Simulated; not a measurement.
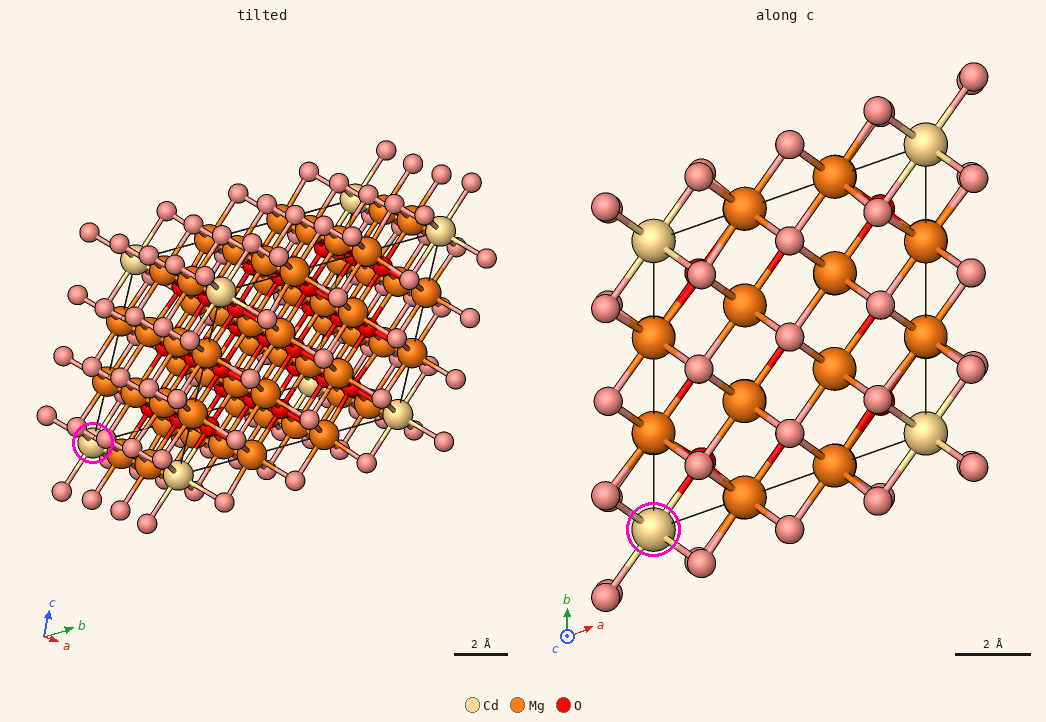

We look at a ball-and-stick model of the crystal slightly off an axis and along the c axis. The wireframe shows the simulation cell. Atoms outside the box are added where they are bonded to one inside, in fainter colours.

Unit-cell dimensions: a = 8.946 Å, b = 8.946 Å, c = 8.946 Å, α = 60.00°, β = 60.00°, γ = 60.00°.

The composition is Mg$_{26}$CdO$_{27}$.

Identify the Bravais lattice.

Face-centred cubic.

Describe the environment of the Mg atoms.

Six O in an octahedral arrangement at about 2.0 to 2.1 Å.

Describe the connectivity.

The bonds build a three-dimensional framework.

How highly coordinated are the atoms?

The bond counts per atom are O 6.

Its origin is a structure as deposited in the Crystallography Open Database, repeated into a supercell with a point defect put in. The atoms were relaxed in a fixed cell with DFT, PBE, plane-wave PAW, scalar-relativistic.

At this level of theory the cell isn't at rest (compressed, at 7 GPa), so its distances can differ from those at equilibrium, the more so the softer the solid.

Cost: the run behind this (54 atoms in its input) took 15 min (wall time) on one thread of AMD EPYC 7571. The command was `dft run input.yaml --threads 1 --pin off --max-ram 3072MiB --backend cpu --events-out ev --progress --plain --runs-dir out`. The host was shared with other jobs. The program was a development build.
